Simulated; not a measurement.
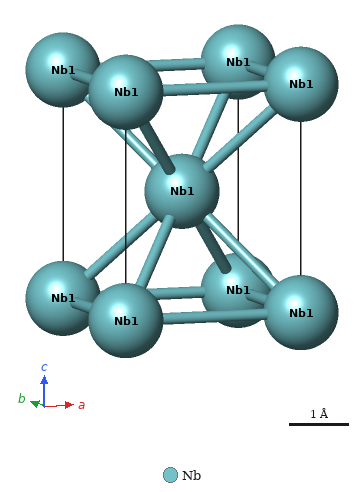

The input geometry (ball-and-stick view of the cell 2 times as large as that of the calculation, set on its symmetry axes, seen slightly off an axis; atoms are numbered from 1 in the order of the input). Near neighbours in the crystal (not all of them lie inside the picture): Nb has 12 Nb at 3.01 to 3.20 Å.

Run report: Nb, geometry relaxation

- system: Nb (I4/mmm, 1 atom in the cell)
- method: DFT PBE, scalar-relativistic, plane waves, PAW, no spin polarisation

The structure derives from a Materials Project entry. It belongs to a series of runs on one base structure; here: 2 of 2 H taken out, relaxed. Figures and captions count atoms from 1; the log counts them from 0 in places.

Log:
```
Engine: dft, aarch64-unknown-linux-gnu
Pseudopotentials: kind: paw
Pseudopotential: Nb, paw, valence charge 13, recommended cutoff 420 eV (normal), Nb.paw
Functional definition: PBE
  parameter kappa = 0.804
  parameter beta = 0.06672455060314922
  exchange = pbe_x(kappa = kappa, mu = beta*pi^2/3)
  correlation = pbe_c(beta = beta)
Crystal: 1 atoms, lattice volume = 20.268 Å³
Basis set: ecut = 420 eV, 379 PW (Γ), exchange–correlation on 48×48×48 points (8 copies of the dense FFT grid, shifted against one another)
Bands: 11, of which v1, the nominal top of the filled ones, is band 7 counted from 1 (6 counted from 0)
Symmetry: 16 space group operations
Space group: I4/mmm (ITA 139), of the structure as read, at distance tolerance 2.7e-5 Å
k-points: 59 of 512
Non-local potential: Nb, projectors of the file, l = 0: 3, l = 1: 2, l = 2: 2, l = 3: 1
PAW form: soft (Blöchl's): semilocal exchange-correlation on the pseudo side does not see the compensation charge
PAW one-centre angular grid: Nb, 590 points (default); XC on 64 Gauss nodes
Initial density: superposition of atomic densities (neutral atoms: chi_scale 0, normalization atom), corrected by the library's trained network
Initial wavefunctions: pseudopotential atomic-orbital guess
Functional: x = pbe(κ = 0.804, μ = 0.2195149727645171), c = pbe(β = 0.06672455060314922)
SCF iter   1: F=—  HF=-4552.024643 eV  |F-HF|=—  |Δ(HF+E_count)|=         —  Δρ=3.24e-3  dr2=1.15e-3  ethr=1.77e-3  ⟨swp⟩=5.0  Hψ=3762  notcnv=0
preconditioner: auto → none  [insulator: Δε(μ)=0.150 eV  Ē_g=6.665 eV  σ=0.100 eV  W_gap=0.51  n_scr=8 (ndim 8)  ℏωp=18.4 eV  f_vac=0.000  D(μ)=1.66/eV (n_scr^D=14)  ε∞_Penn≈8.7]
SCF iter   2: F=—  HF=-4552.024535 eV  |F-HF|=—  |Δ(HF+E_count)|=   1.08e-4  Δρ=1.39e-3  dr2=1.56e-4  ethr=8.85e-6  ⟨swp⟩=2.2  Hψ=1306  notcnv=0
SCF iter   3: F=—  HF=-4552.024583 eV  |F-HF|=—  |Δ(HF+E_count)|=   4.81e-5  Δρ=2.82e-4  dr2=6.34e-6  ethr=1.20e-6  ⟨swp⟩=2.1  Hψ=952  notcnv=0
SCF iter   4: F=—  HF=-4552.024585 eV  |F-HF|=—  |Δ(HF+E_count)|=   1.69e-6  Δρ=7.48e-5  dr2=4.75e-7  ethr=4.88e-8  ⟨swp⟩=2.3  Hψ=929  notcnv=0
iter 5 did not close the SCF: its close was put off for the readings that it lacked (scf_convergence_deferred on its scf_iter line)
SCF iter   5: F=-4552.024585 eV  HF=-4552.024585 eV  |F-HF|=2.29e-9  |Δ(HF+E_count)|=   1.42e-7  Δρ=6.95e-6  dr2=3.13e-9  ethr=3.65e-9  ⟨swp⟩=2.5  Hψ=882  notcnv=0
SCF iter   6: F=-4552.024585 eV  HF=-4552.024585 eV  |F-HF|=5.00e-11  |Δ(HF+E_count)|=   2.92e-9  Δρ=1.32e-6  dr2=6.81e-11  ethr=2.41e-11  ⟨swp⟩=2.7  Hψ=2109  notcnv=0
SCF 1 converged in 6 iterations: F = -4552.024585 eV  dr2 = 6.81e-11
  greatest PAW one-centre occupation: 0.998 electrons in one spin orbital (limit 2), on the Nb atom at site 0 (counted from 0), in its partial waves of l = 0
relax step   1: F+E_penalty+E_count = -4552.02458468 eV  Δ(F+E_penalty+E_count) = +0.000e0 eV  max|allowed force component| = 0.000e0 eV/Å  Δτ_max = 0.0000 Å  P = -12.984 GPa  Ω = 20.268 Å³  (6 SCF iters, dr2 threshold 1.00e-7 eV, accepted)
Crystal: 1 atoms, lattice volume = 18.739 Å³
Basis set: ecut = 420 eV, 363 PW (Γ), exchange–correlation on 48×48×48 points (8 copies of the dense FFT grid, shifted against one another)
Initial density: handed on by an earlier stage of this run
Initial wavefunctions: those handed on with the density
iter 1 solved again at ethr=8.69e-6 eV; its pass at ethr=3.10e-3 eV (dr2=1.13e-3 eV) is discarded
SCF iter   1: F=—  HF=-4552.150897 eV  |F-HF|=—  |Δ(HF+E_count)|=         —  Δρ=3.84e-3  dr2=1.07e-3  ethr=8.69e-6  ⟨swp⟩=2.3  Hψ=5179  notcnv=0
preconditioner: auto → none  [metal: Δε(μ)=0.014 eV  Ē_g=7.233 eV  σ=0.100 eV  W_gap=0.08  n_scr=0 (ndim 8)  ℏωp=19.2 eV  f_vac=0.000  D(μ)=1.53/eV (n_scr^D=14)]
SCF iter   2: F=—  HF=-4552.151207 eV  |F-HF|=—  |Δ(HF+E_count)|=   3.10e-4  Δρ=1.93e-3  dr2=2.60e-4  ethr=8.25e-6  ⟨swp⟩=1.0  Hψ=649  notcnv=0
SCF iter   3: F=—  HF=-4552.151333 eV  |F-HF|=—  |Δ(HF+E_count)|=   1.26e-4  Δρ=1.32e-4  dr2=2.40e-6  ethr=2.00e-6  ⟨swp⟩=1.1  Hψ=665  notcnv=0
SCF iter   4: F=—  HF=-4552.151333 eV  |F-HF|=—  |Δ(HF+E_count)|=   1.60e-7  Δρ=2.89e-5  dr2=6.24e-8  ethr=7.69e-10  ⟨swp⟩=3.0  Hψ=2555  notcnv=0
SCF iter   5: F=-4552.151333 eV  HF=-4552.151333 eV  |F-HF|=5.47e-10  |Δ(HF+E_count)|=   1.67e-9  Δρ=4.96e-6  dr2=2.10e-9  ethr=4.80e-10  ⟨swp⟩=2.0  Hψ=2282  notcnv=0
SCF 2 converged in 5 iterations: F = -4552.151333 eV  dr2 = 2.10e-9
relax step   2: F+E_penalty+E_count = -4552.15133276 eV  Δ(F+E_penalty+E_count) = -1.267e-1 eV  max|allowed force component| = 0.000e0 eV/Å  Δτ_max = 0.0000 Å  P = -3.110 GPa  Ω = 18.739 Å³  energy of the carried Pulay correction = +2.533e-4 eV  (5 SCF iters, dr2 threshold 1.00e-7 eV, accepted)
Crystal: 1 atoms, lattice volume = 18.256 Å³
Basis set: ecut = 420 eV, 337 PW (Γ), exchange–correlation on 48×48×48 points (8 copies of the dense FFT grid, shifted against one another)
iter 1 solved again at ethr=2.76e-5 eV; its pass at ethr=3.10e-3 eV (dr2=3.59e-3 eV) is discarded
SCF iter   1: F=—  HF=-4552.241113 eV  |F-HF|=—  |Δ(HF+E_count)|=         —  Δρ=6.09e-3  dr2=3.34e-3  ethr=2.76e-5  ⟨swp⟩=2.0  Hψ=5148  notcnv=0
preconditioner: auto → none  [metal: Δε(μ)=0.002 eV  Ē_g=7.474 eV  σ=0.100 eV  W_gap=0.01  n_scr=0 (ndim 8)  ℏωp=19.4 eV  f_vac=0.000  D(μ)=1.51/eV (n_scr^D=14)]
SCF iter   2: F=—  HF=-4552.241176 eV  |F-HF|=—  |Δ(HF+E_count)|=   6.27e-5  Δρ=2.99e-3  dr2=7.07e-4  ethr=2.57e-5  ⟨swp⟩=1.0  Hψ=649  notcnv=0
SCF iter   3: F=—  HF=-4552.241271 eV  |F-HF|=—  |Δ(HF+E_count)|=   9.46e-5  Δρ=2.62e-4  dr2=9.11e-6  ethr=5.44e-6  ⟨swp⟩=1.0  Hψ=649  notcnv=0
SCF iter   4: F=—  HF=-4552.241269 eV  |F-HF|=—  |Δ(HF+E_count)|=   1.85e-6  Δρ=5.38e-5  dr2=3.29e-7  ethr=7.01e-8  ⟨swp⟩=2.1  Hψ=993  notcnv=0
SCF iter   5: F=-4552.241269 eV  HF=-4552.241269 eV  |F-HF|=2.63e-9  |Δ(HF+E_count)|=   5.13e-8  Δρ=1.28e-5  dr2=8.60e-9  ethr=7.69e-10  ⟨swp⟩=5.0  Hψ=3080  notcnv=0
SCF 3 converged in 5 iterations: F = -4552.241269 eV  dr2 = 8.60e-9
relax step   3: F+E_penalty+E_count = -4552.24126880 eV  Δ(F+E_penalty+E_count) = -8.994e-2 eV  max|allowed force component| = 0.000e0 eV/Å  Δτ_max = 0.0000 Å  P = +0.291 GPa  Ω = 18.256 Å³  energy of the carried Pulay correction = +3.403e-4 eV  (5 SCF iters, dr2 threshold 1.00e-7 eV, accepted)
Crystal: 1 atoms, lattice volume = 18.071 Å³
Basis set: ecut = 420 eV, 353 PW (Γ), exchange–correlation on 48×48×48 points (8 copies of the dense FFT grid, shifted against one another)
iter 1 solved again at ethr=2.92e-5 eV; its pass at ethr=3.10e-3 eV (dr2=3.80e-3 eV) is discarded
SCF iter   1: F=—  HF=-4552.306020 eV  |F-HF|=—  |Δ(HF+E_count)|=         —  Δρ=7.06e-3  dr2=3.64e-3  ethr=2.92e-5  ⟨swp⟩=2.2  Hψ=5188  notcnv=0
preconditioner: auto → none  [metal: Δε(μ)=0.037 eV  Ē_g=7.584 eV  σ=0.100 eV  W_gap=0.21  n_scr=0 (ndim 8)  ℏωp=19.5 eV  f_vac=0.000  D(μ)=1.21/eV (n_scr^D=12)]
SCF iter   2: F=—  HF=-4552.306295 eV  |F-HF|=—  |Δ(HF+E_count)|=   2.75e-4  Δρ=3.56e-3  dr2=8.90e-4  ethr=2.80e-5  ⟨swp⟩=1.0  Hψ=649  notcnv=0
SCF iter   3: F=—  HF=-4552.306419 eV  |F-HF|=—  |Δ(HF+E_count)|=   1.24e-4  Δρ=2.49e-4  dr2=1.08e-5  ethr=6.84e-6  ⟨swp⟩=1.0  Hψ=649  notcnv=0
SCF iter   4: F=—  HF=-4552.306414 eV  |F-HF|=—  |Δ(HF+E_count)|=   4.72e-6  Δρ=3.77e-5  dr2=7.63e-8  ethr=7.69e-10  ⟨swp⟩=3.9  Hψ=3397  notcnv=0
SCF iter   5: F=-4552.306414 eV  HF=-4552.306414 eV  |F-HF|=1.50e-9  |Δ(HF+E_count)|=   2.26e-8  Δρ=7.24e-6  dr2=2.12e-9  ethr=5.87e-10  ⟨swp⟩=2.2  Hψ=2020  notcnv=0
SCF 4 converged in 5 iterations: F = -4552.306414 eV  dr2 = 2.12e-9
relax step   4: F+E_penalty+E_count = -4552.30641392 eV  Δ(F+E_penalty+E_count) = -6.515e-2 eV  max|allowed force component| = 0.000e0 eV/Å  Δτ_max = 0.0000 Å  P = +1.195 GPa  Ω = 18.071 Å³  energy of the carried Pulay correction = +3.766e-4 eV  (5 SCF iters, dr2 threshold 1.00e-7 eV, accepted)
Crystal: 1 atoms, lattice volume = 18.092 Å³
Basis set: ecut = 420 eV, 369 PW (Γ), exchange–correlation on 48×48×48 points (8 copies of the dense FFT grid, shifted against one another)
iter 1 solved again at ethr=4.69e-6 eV; its pass at ethr=3.10e-3 eV (dr2=6.10e-4 eV) is discarded
SCF iter   1: F=—  HF=-4552.312383 eV  |F-HF|=—  |Δ(HF+E_count)|=         —  Δρ=2.90e-3  dr2=5.88e-4  ethr=4.69e-6  ⟨swp⟩=2.3  Hψ=5172  notcnv=0
preconditioner: auto → none  [metal: Δε(μ)=0.057 eV  Ē_g=7.583 eV  σ=0.100 eV  W_gap=0.31  n_scr=0 (ndim 8)  ℏωp=19.5 eV  f_vac=0.000  D(μ)=1.33/eV (n_scr^D=12)]
SCF iter   2: F=—  HF=-4552.312447 eV  |F-HF|=—  |Δ(HF+E_count)|=   6.42e-5  Δρ=1.47e-3  dr2=1.44e-4  ethr=4.52e-6  ⟨swp⟩=1.0  Hψ=649  notcnv=0
SCF iter   3: F=—  HF=-4552.312474 eV  |F-HF|=—  |Δ(HF+E_count)|=   2.71e-5  Δρ=4.04e-5  dr2=2.05e-7  ethr=1.11e-6  ⟨swp⟩=1.0  Hψ=649  notcnv=0
SCF iter   4: F=—  HF=-4552.312474 eV  |F-HF|=—  |Δ(HF+E_count)|=   1.12e-7  Δρ=7.68e-6  dr2=2.17e-9  ethr=7.69e-10  ⟨swp⟩=5.0  Hψ=3104  notcnv=0
SCF iter   5: F=-4552.312474 eV  HF=-4552.312474 eV  |F-HF|=8.73e-11  |Δ(HF+E_count)|=   1.00e-9  Δρ=1.47e-6  dr2=2.20e-10  ethr=1.67e-11  ⟨swp⟩=1.2  Hψ=1879  notcnv=0
SCF 5 converged in 5 iterations: F = -4552.312474 eV  dr2 = 2.20e-10
relax step   5: F+E_penalty+E_count = -4552.31247413 eV  Δ(F+E_penalty+E_count) = -6.060e-3 eV  max|allowed force component| = 0.000e0 eV/Å  Δτ_max = 0.0000 Å  P = +0.885 GPa  Ω = 18.092 Å³  energy of the carried Pulay correction = +3.746e-4 eV  (5 SCF iters, dr2 threshold 1.00e-7 eV, accepted)
Crystal: 1 atoms, lattice volume = 18.171 Å³
iter 1 solved again at ethr=3.87e-7 eV; its pass at ethr=3.10e-3 eV (dr2=5.03e-5 eV) is discarded
SCF iter   1: F=—  HF=-4552.312828 eV  |F-HF|=—  |Δ(HF+E_count)|=         —  Δρ=5.39e-4  dr2=2.08e-5  ethr=3.87e-7  ⟨swp⟩=3.0  Hψ=4911  notcnv=0
preconditioner: auto → none  [metal: Δε(μ)=0.088 eV  Ē_g=7.551 eV  σ=0.100 eV  W_gap=0.45  n_scr=0 (ndim 8)  ℏωp=19.5 eV  f_vac=0.000  D(μ)=1.34/eV (n_scr^D=12)]
SCF iter   2: F=—  HF=-4552.312830 eV  |F-HF|=—  |Δ(HF+E_count)|=   2.40e-6  Δρ=2.70e-4  dr2=5.04e-6  ethr=1.60e-7  ⟨swp⟩=1.0  Hψ=649  notcnv=0
SCF iter   3: F=-4552.312831 eV  HF=-4552.312831 eV  |F-HF|=1.82e-9  |Δ(HF+E_count)|=   1.01e-6  Δρ=8.81e-6  dr2=8.26e-9  ethr=7.69e-10  ⟨swp⟩=3.4  Hψ=2408  notcnv=0
SCF 6 converged in 3 iterations: F = -4552.312831 eV  dr2 = 8.26e-9
relax step   6: F+E_penalty+E_count = -4552.31283093 eV  Δ(F+E_penalty+E_count) = -3.568e-4 eV  max|allowed force component| = 0.000e0 eV/Å  Δτ_max = 0.0000 Å  P = +0.107 GPa  Ω = 18.171 Å³  energy of the carried Pulay correction = +3.604e-4 eV  (3 SCF iters, dr2 threshold 1.00e-7 eV, accepted)
Basis set: ecut = 420 eV, 369 PW (Γ), exchange–correlation on 40×40×40 points (8 copies of the dense FFT grid, shifted against one another)
Initial wavefunctions: pseudopotential atomic-orbital guess (no wavefunctions were taken with the density)
iter 1 solved again at ethr=2.26e-8 eV; its pass at ethr=3.10e-3 eV (dr2=2.94e-6 eV) is discarded
SCF iter   1: F=—  HF=-4552.312705 eV  |F-HF|=—  |Δ(HF+E_count)|=         —  Δρ=1.93e-4  dr2=6.69e-7  ethr=2.26e-8  ⟨swp⟩=3.1  Hψ=5685  notcnv=0
SCF iter   2: F=—  HF=-4552.312707 eV  |F-HF|=—  |Δ(HF+E_count)|=   1.21e-6  Δρ=9.46e-5  dr2=1.47e-7  ethr=5.14e-9  ⟨swp⟩=1.0  Hψ=655  notcnv=0
SCF iter   3: F=—  HF=-4552.312707 eV  |F-HF|=—  |Δ(HF+E_count)|=   5.92e-7  Δρ=5.84e-6  dr2=7.60e-10  ethr=1.13e-9  ⟨swp⟩=2.4  Hψ=998  notcnv=0
SCF iter   4: F=-4552.312707 eV  HF=-4552.312707 eV  |F-HF|=2.18e-11  |Δ(HF+E_count)|=   2.83e-9  Δρ=7.15e-7  dr2=2.51e-11  ethr=1.77e-12  ⟨swp⟩=4.0  Hψ=2018  notcnv=0
SCF 7 converged in 4 iterations: F = -4552.312707 eV  dr2 = 2.51e-11
relax step   7: F+E_penalty+E_count = -4552.31270715 eV  Δ(F+E_penalty+E_count) = +1.238e-4 eV  max|allowed force component| = 0.000e0 eV/Å  Δτ_max = 0.0000 Å  P = +0.101 GPa  Ω = 18.171 Å³  stress off target by 1.47e-1 GPa  SCF on the basis re-selected at this cell (its energy is not comparable with the rows above)  (4 SCF iters)
```

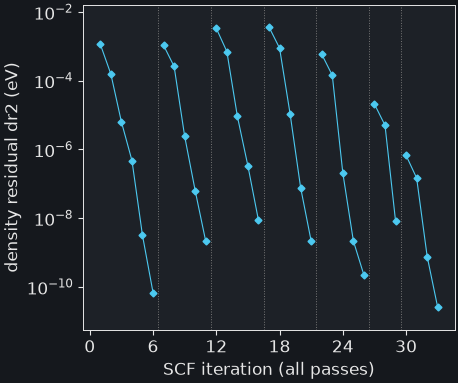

Convergence of the self-consistent field: density residual dr2 against the SCF iteration. The dotted lines part the SCF passes of the relaxation: geometry steps, rejected trials and re-solves on a re-selected basis. The 7 passes take 3 to 6 iterations each, 33 in all.

```
basis re-selected at this cell: Δ(F+E_penalty+E_count) = +1.238e-4 eV, ΔP = -0.006 GPa vs the last step (what re-selecting the basis moved, of the pressure what is left beyond the Pulay correction that the steps carried, after the strain that the cell walked since its last selection, with what the two solves' SCF thresholds leave and, on support functions, any second-order correction that the steps lacked; it is no measure of the basis error at this ecutwfc). The dense FFT grid was sized anew with the basis: this SCF ran on 20×20×20 points, the steps before it on 24×24×24, so part of this shift can come from that change (see relax.cell in the input reference). This SCF's stress stands 1.47e-1 GPa from its target on what of the cell is left free (relax.cell.stress_tol is 2.40e-1 GPa) and its largest allowed force component is 0.00e0 eV/Å (relax.f_tol is 3.25e-2 eV/Å): within both
SCF converged after 4 iterations
Free energy (F): -4552.312707 eV
Harris-Foulkes:  -4552.312707 eV  (|F-HF|=2.18e-11)
Internal energy: -4552.306017 eV  (E = F + TS)
E sigma→0 (E₀):  -4552.309362 eV
Entropy (-TS):   -0.006690 eV (-6.690 meV/atom)
Fermi energy:    17.457693 eV
--- Per-component energies (eV) ---
  E_band       = -70.032169
  E_kinetic    = 394.806337
  E_local      = -698.126735  (includes V_loc(G=0)·N_el)
  E_nonlocal   = 119.751620
  E_hartree    = 217.127656
  E_xc         = -175.653257
  E_vxc        = -213.098547  (∫ρ·V_xc dr)
  E_paw        = -3073.369595  (= ΣΔE_a)
  E_vpaw       = -107.620215  (= ΣTr[D̂ρ^β])
  E_aug_tail   = 0.000006  (compensation charges beyond the density's cutoff)
  E_ewald      = -1336.842048
  E_smearing   = -0.006690  (= −TS)
  E_closure    = -0.000000  (closes the sum)
  Σ components = -4552.312707   (vs F -4552.312707, Δ=0.00e0)
--- Forces (eV/Å), atoms counted from 1 ---
  atom   1  Nb     0.00000000    -0.00000000     0.00000000
  max |Σ_I F_I| component: 2.47e-32 eV/Å
--- Stress (GPa, compression-positive) ---
        0.147321       0.000000       0.000000
        0.000000       0.147321      -0.000000
        0.000000       0.000000       0.009551
  P = ⅓ Tr σ = 0.1014 GPa (1.014 kbar)
--- Band table (eV; the first three rows and the last of 59) ---
  k-point 0: bands = ["-36.7815", "-12.1105", "-12.1103", "-12.1103", "11.7014", "17.9425", "17.9425", "17.9544", "20.8192", "20.8351", "31.6954"]
  k-point 1: bands = ["-36.7473", "-12.3166", "-12.1737", "-12.1121", "12.3135", "17.5774", "17.8274", "18.5463", "20.3896", "20.8323", "32.1429"]
  k-point 2: bands = ["-36.6638", "-12.7946", "-12.3234", "-12.1165", "13.6252", "16.8183", "17.4900", "20.2339", "20.3255", "20.9758", "31.8477"]
  k-point 58: bands = ["-36.3768", "-13.0164", "-13.0135", "-13.0135", "13.9143", "13.9171", "23.1163", "23.1200", "23.1200", "26.5693", "26.5947"]
--- Relaxed structure (6 steps of the walk, 6 accepted, 1 SCFs on fresh bases) ---
  F+E_penalty+E_count = -4552.31270715 eV   max|allowed force component| = 0.000e0 eV/Å   (the final SCF, on the basis selected at the relaxed cell)
  cell:  # Å, volume = 18.1713 Å³
    - [-1.6555915661970626, 1.6555915661970626, 1.6573665047808699]
    - [1.6555915661970626, -1.6555915661970626, 1.6573665047808699]
    - [1.6555915661970626, 1.6555915661970626, -1.6573665047808699]
  atoms:
    - { symbol: Nb, position: [0.0, 0.0, 0.0] }
```

Trajectory as extended XYZ (Å, eV, eV/Å), 7 frames, from step=1 to step=7:
```
1
Lattice="-1.5998 1.5998 1.9798 1.5998 -1.5998 1.9798 1.5998 1.5998 -1.9798" Properties=species:S:1:pos:R:3:forces:R:3 step=1 energy=-4552.02459 pressure_GPa=-12.98
Nb    0.0000    0.0000    0.0000    0.0000   0.0000   0.0000
1
Lattice="-1.5774 1.5774 1.8829 1.5774 -1.5774 1.8829 1.5774 1.5774 -1.8829" Properties=species:S:1:pos:R:3:forces:R:3 step=2 energy=-4552.15133 pressure_GPa=-3.11
Nb    0.0000    0.0000    0.0000    0.0000   0.0000   0.0000
1
Lattice="-1.5984 1.5984 1.7863 1.5984 -1.5984 1.7863 1.5984 1.5984 -1.7863" Properties=species:S:1:pos:R:3:forces:R:3 step=3 energy=-4552.24127 pressure_GPa=0.29
Nb    0.0000    0.0000    0.0000    0.0000   0.0000   0.0000
1
Lattice="-1.6352 1.6352 1.6896 1.6352 -1.6352 1.6896 1.6352 1.6352 -1.6896" Properties=species:S:1:pos:R:3:forces:R:3 step=4 energy=-4552.30641 pressure_GPa=1.20
Nb    0.0000    0.0000    0.0000    0.0000   0.0000   0.0000
1
Lattice="-1.6566 1.6566 1.6482 1.6566 -1.6566 1.6482 1.6566 1.6566 -1.6482" Properties=species:S:1:pos:R:3:forces:R:3 step=5 energy=-4552.31247 pressure_GPa=0.89
Nb    0.0000    0.0000    0.0000    0.0000   0.0000   0.0000
1
Lattice="-1.6556 1.6556 1.6574 1.6556 -1.6556 1.6574 1.6556 1.6556 -1.6574" Properties=species:S:1:pos:R:3:forces:R:3 step=6 energy=-4552.31283 pressure_GPa=0.11
Nb    0.0000    0.0000    0.0000    0.0000   0.0000   0.0000
1
Lattice="-1.6556 1.6556 1.6574 1.6556 -1.6556 1.6574 1.6556 1.6556 -1.6574" Properties=species:S:1:pos:R:3:forces:R:3 step=7 energy=-4552.31271 pressure_GPa=0.10
Nb    0.0000    0.0000    0.0000    0.0000   0.0000   0.0000
```

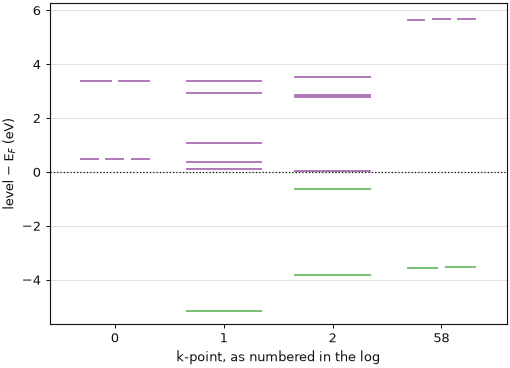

Kohn–Sham levels near the Fermi level (dotted) at the few k-points that the log prints; levels within 0.02 eV of each other stand side by side. The system is metallic on the full mesh.

This output came from the following input.

Input:
```yaml
crystal:
  lattice:
    - [-1.5997774131, 1.5997774131, 1.9798103754]
    - [1.5997774131, -1.5997774131, 1.9798103754]
    - [1.5997774131, 1.5997774131, -1.9798103754]
  atoms:
    - { symbol: Nb, position: [0.0, 0.0, 0.0] }
basis:
  ecutwfc: 420
kpoints:
  mp_grid: { grid: [8, 8, 8] }
hamiltonian:
  xc: pbe
scf:
  occupations: { method: gaussian, width: 0.1 }
output:
  forces: true
  stress: true
  eigenvalues: true
relax:
  adjacent_minimum: "off"
  f_tol: 0.0325
  max_steps: 70
  cell: { stress_tol: 0.24 }
```

Run as:
```bash
dft run input.yaml --threads 2 --pin off --max-ram 5120MiB --backend cpu --events-out ev --progress --plain --runs-dir out
```

Summary:

| quantity | value |
| --- | --- |
| outcome | converged |
| space group (tolerance 0.01 Å) | I4/mmm (139) → Im-3m (229) |
| electrons treated | 13 |
| free energy | −4552.3127 eV |
| Fermi energy | 17.458 eV |
| gap on the k-point mesh | none (metallic) |
| pressure | 0.10 GPa |
| final volume | 18.17 Å³ |
| largest force (length of the vector) at the end | under 0.001 eV/Å |
| final cell | a = 2.869 Å, b = 2.869 Å, c = 2.869 Å, α = 109.50°, β = 109.50°, γ = 109.41° |
| hardware | 2 threads of Arm Neoverse V1, 24 GiB of memory available, shared host |
| wall time | 3.8 s (CPU time 7.2 s) |
| peak memory | 0.28 GiB |
